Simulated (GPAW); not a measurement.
System: La₂O₃, space group P-3m1 (No. 164).

Input file:
```
from ase import Atoms
from ase.eos import EquationOfState
from ase.io import Trajectory
from ase.units import GPa
from ase.parallel import parprint
from gpaw import GPAW, PW

atoms = Atoms(['La', 'La', 'O', 'O', 'O'],
              cell=[[3.930777878, 0.0, 0.0],
                    [-1.965388939, 3.404153499, 0.0],
                    [0.0, 0.0, 6.11195352]],
              scaled_positions=[[0.3333333333, 0.6666666667, 0.24623568],
                                [0.6666666667, 0.3333333333, 0.75376432],
                                [0.0, 0.0, 0.0],
                                [0.3333333333, 0.6666666667, 0.64589065],
                                [0.6666666667, 0.3333333333, 0.35410935]],
              pbc=True)

traj = Trajectory('eos.traj', 'w')
volumes, energies = [], []
for x in [0.94, 0.96, 0.98, 1.0, 1.02, 1.04, 1.06]:
    a = atoms.copy()
    a.set_cell(atoms.cell * x**(1 / 3), scale_atoms=True)
    calc = GPAW(mode=PW(800),
                xc='MGGA_X_R2SCAN+MGGA_C_R2SCAN',
                kpts={'size': (5, 5, 3), 'gamma': True},
                occupations={'name': 'fermi-dirac', 'width': 0.05},
                nbands=42,
                convergence={'density': 1e-05, 'energy': 1e-05},
                maxiter=150,
                txt=f'eos-{x:.2f}.txt')
    a.calc = calc
    energies.append(a.get_potential_energy(force_consistent=True))
    volumes.append(a.get_volume())
    p = -a.get_stress()[:3].mean() / GPa
    calc.write(f'eos-{x:.2f}.gpw')
    traj.write(a)
    parprint(f'{x:.2f} {volumes[-1]:10.4f} A^3 {energies[-1]:14.6f} eV {p:9.3f} GPa', flush=True)

v0, e0, B = EquationOfState(volumes, energies, eos='birchmurnaghan').fit()
parprint(f'V0 = {v0:.4f} A^3, E0 = {e0:.6f} eV, B0 = {B / GPa:.2f} GPa')
```

Run as:
```bash
OMP_NUM_THREADS=1 mpirun -n 4 gpaw python run.py
```

Calculation (GPAW 26.7.0): PAW DFT in plane waves, on a grid or in atomic orbitals, no spin polarisation; energies at scaled volumes of the given cell, shape and fractions fixed, counted from the fit's minimum, third-order Birch-Murnaghan fit. Level: r2SCAN.

k mesh 5×5×3; occupations Fermi–Dirac; smearing width 0.05 eV; potentials GPAW PAW data sets (gpaw data 1.2.1); wave cutoff 800 eV; program settings basis pw.

What does the calculation give for the energy against volume? The volume takes the values 15.38, 15.70, 16.03, 16.36, 16.68, 17.01, 17.34 Å³/atom.

A third-order Birch–Murnaghan fit gives V0 = 16.48 Å³/atom, B0 = 139 GPa and B′ = 4.4. The energy is 36.49 meV/atom at volume 15.38 Å³/atom and 17.56 meV/atom at 17.34 Å³/atom; the lowest computed point is at volume 16.36 Å³/atom (0.37 meV/atom).

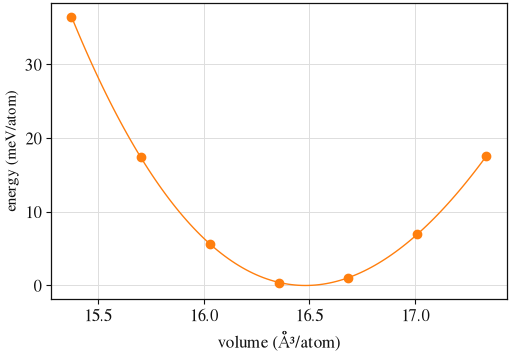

Keep in mind: compensation charges of f shells cut short; the atomic fractions, and in a volume scan the shape, are frozen while scaling, which makes layered, chain and framework solids too stiff.

The r2SCAN equation of state behind this (5 atoms in its input) took 6.1 min of wall time on 4 MPI ranks of Arm Neoverse V1. The host was shared with other jobs.
